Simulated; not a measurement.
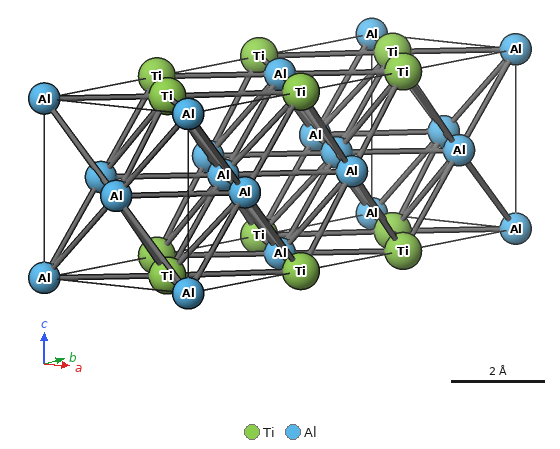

Phonons of crystalline TiAl2, space group Cmmm (No. 65), at the zone centre. Style: ball-and-stick. Shown: the conventional cell (2 times the calculation's cell), from a free direction. Lengths and directions refer to the drawn axes.

All numbers below come from DFT LDA, scalar-relativistic, plane waves, PAW.

Input file:
```yaml
crystal:
  lattice:
    - [1.9351557006, -5.9782286903, 0.0]
    - [1.9351557006, 5.9782286903, 0.0]
    - [0.0, 0.0, 3.9265568829]
  atoms:
    - { symbol: Ti, position: [0.6561144656, 0.3438855344, 0.0] }
    - { symbol: Ti, position: [0.3438855344, 0.6561144656, 0.0] }
    - { symbol: Al, position: [0.0, 0.0, 0.0] }
    - { symbol: Al, position: [0.8270004801, 0.1729995199, 0.5] }
    - { symbol: Al, position: [0.1729995199, 0.8270004801, 0.5] }
    - { symbol: Al, position: [0.5, 0.5, 0.5] }
basis:
  ecutwfc: 420
kpoints:
  mp_grid: { grid: [10, 10, 10] }
hamiltonian:
  xc: lda
scf:
  occupations: { method: fermi_dirac, width: 0.15 }
output:
  eigenvalues: true
phonons:
  method: dfpt
  eigenvectors: true
```

Run as
```bash
dft run input.yaml --threads 2 --pin off --max-ram 6144MiB --backend cpu --events-out ev --progress --plain --runs-dir out
```

The frequencies depend somewhat on the k-mesh and the smearing.

Q: List the optical modes.

A: The calculation's cell holds 6 atoms, so there are 15 optical modes, in 14 levels when close ones are counted together. No level is unstable.

| level | symmetry | frequency (cm⁻¹) | activity |
| --- | --- | --- | --- |
| 1 | B₁g | 223 | Raman-active |
| 2 | B₃g | 236 | Raman-active |
| 3 | B₁u | 240 | infrared-active |
| 4 | B₃u | 246 | infrared-active |
| 5 | A_g | 247 | Raman-active |
| 6 | B₂u | 262 | infrared-active |
| 7 | B₃u | 287 | infrared-active |
| 8 | B₂u | 294 | infrared-active |
| 9 | B₁u | 312 | infrared-active |
| 10 | A_g | 314 | Raman-active |
| 11 | B₃g | 320 | Raman-active |
| 12 | B₂u | 336 | infrared-active |
| 13 | B₁g | 345 | Raman-active |
| 14 | two close modes | 362 | not assigned |

In this calculation the crystal has no gap, so free carriers would screen its infrared response.

The modes drawn as arrows, 6 of the levels:

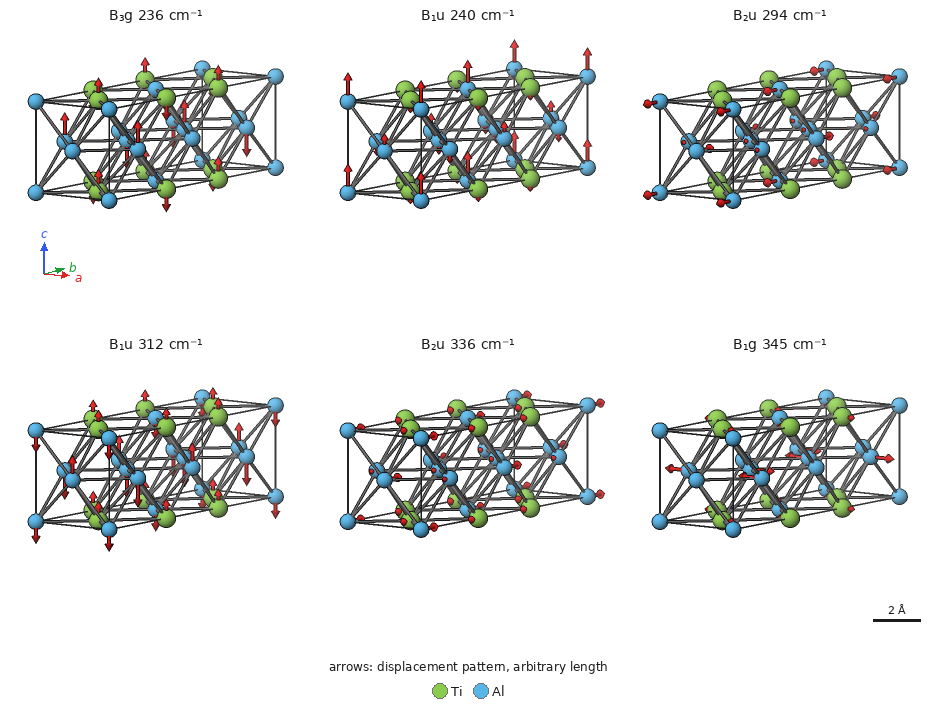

A run of the LDA phonon calculation behind this needed 5.6 min (wall time) on 2 threads of Intel Xeon Platinum 8259CL (Skylake/Cascade Lake), with a peak memory of 1.8 GiB. The host was shared, and the program was a development build.
